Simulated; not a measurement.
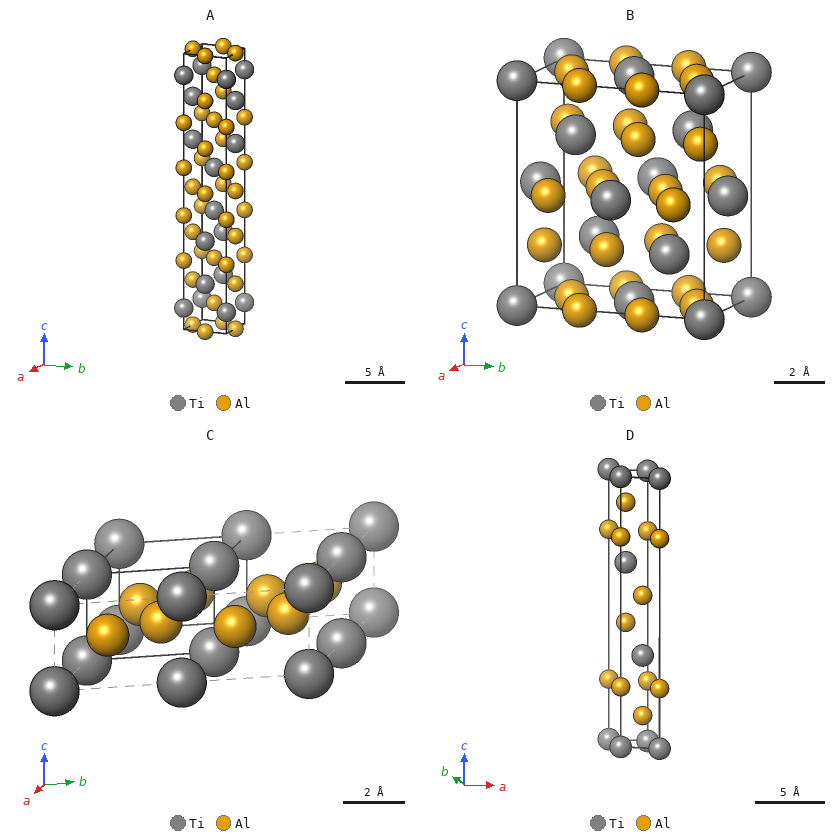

Four structures of TiAl$_{2}$, each relaxed to rest (conventional cells in solid outline, small ones repeated, each panel with its own scale). Method: DFT PBE, scalar-relativistic, plane waves, PAW, without spin polarisation.

### What are the structures shown?

A: 24 atoms a cell on a body-centred tetragonal lattice, I4_1/amd; B: 24 atoms a cell on a face-centred orthorhombic lattice, Fddd; C: AlB₂ type, P6/mmm; D: 9 atoms a cell on a rhombohedral (trigonal R) lattice, R-3m.

### Rank them by energy, lowest first.

A, then C (+129 meV/atom), D (+229 meV/atom) and B (+261 meV/atom), energies at zero smearing.

### Collect the results in a table.

| panel | structure | E − E(lowest) (meV/atom) | volume (Å³/atom) | gap (eV) |
| --- | --- | --- | --- | --- |
| A | I4_1/amd | 0 | 16.0 | metal |
| C | P6/mmm | 129 | 16.2 | metal |
| D | R-3m | 229 | 16.6 | metal |
| B | Fddd | 261 | 16.7 | metal |

Some of these may be structure types tried for this composition rather than known phases, and the most stable form need not be among them. Gaps are taken on the k-mesh or band path of each run.

Wall times: PBE single point (9 atoms), 24 s on 2 threads; PBE cell relaxation (3 runs, 3 to 12 atoms), 42 s to 17 min each on one thread. They ran on various Intel Xeon processors. This isn't a like-for-like benchmark. The hosts were shared with other jobs. The program was a development build.
